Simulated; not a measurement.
Given this structure:

```
Al N
1.0
     4.40317    0.00000    0.00000
     0.00000    4.40317    0.00000
     0.00000    0.00000    4.40317
Al N
4 4
Direct
  0.00000 0.00000 0.00000
  0.00000 0.50000 0.50000
  0.50000 0.00000 0.50000
  0.50000 0.50000 0.00000
  0.25000 0.25000 0.25000
  0.25000 0.75000 0.75000
  0.75000 0.25000 0.75000
  0.75000 0.75000 0.25000
```

### Describe what this structure looks like.

The formula is AlN. Space group F-43m (No. 216), lattice face-centred cubic. It belongs to the family called zinc blende (sphalerite type). Counting shared atoms by their share gives 4 Al, 4 N, or 8 atoms. Al is linked to four N in a tetrahedral arrangement at 1.91 Å. N is coordinated by four Al in a tetrahedral arrangement at 1.91 Å. The bonds build a three-dimensional framework.

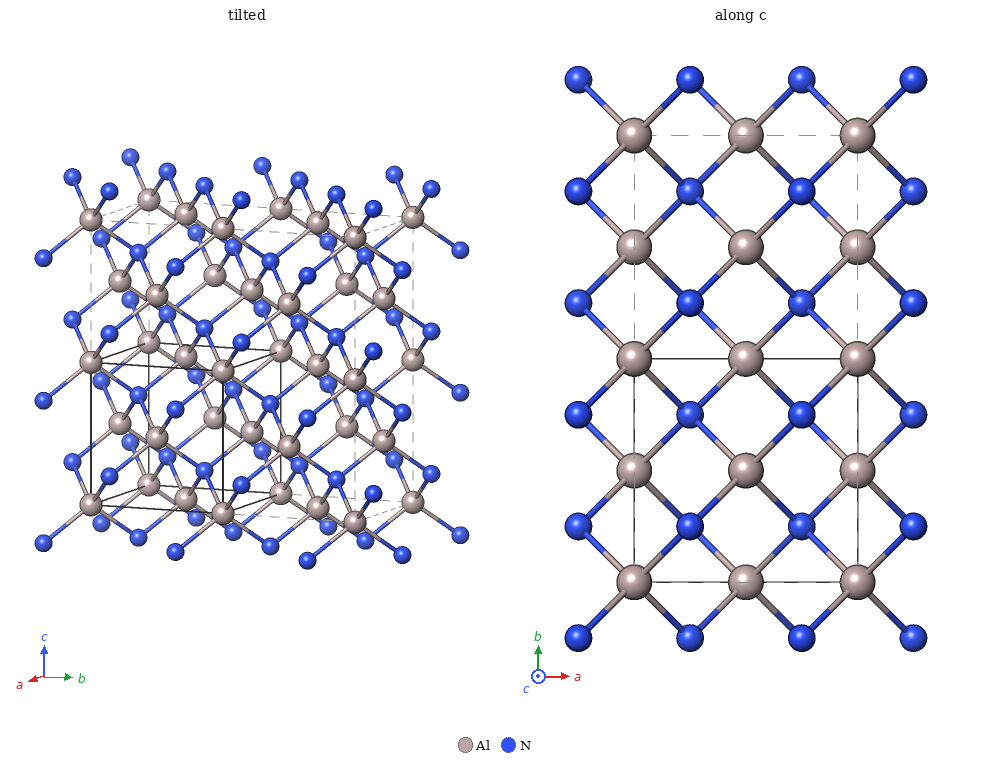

An orthographic ball-and-stick view of the structure, slightly off an axis and along the c axis. A block of 1×2×2 cells is shown, with one conventional unit cell in solid outline. A few atoms beyond the faces are included. Colours: aluminium light grey, nitrogen blue.

The starting point was a structure listed in the Materials Project. Earlier steps of the study, as a rule a relaxation of our own, may have changed the cell and positions, so they can lie some per cent off the listed ones. The program was used for an electronic-structure calculation on it.

Run time: a run of the PBE phonon calculation behind this took 9.5 s (wall time) on 4 threads of Arm Neoverse V1, with a peak memory of 0.44 GiB. Command: `dft run input.yaml --threads 4 --pin off --max-ram 8192MiB --backend cpu --events-out ev --progress --plain --runs-dir out`. The host was shared, and the program was a development build.
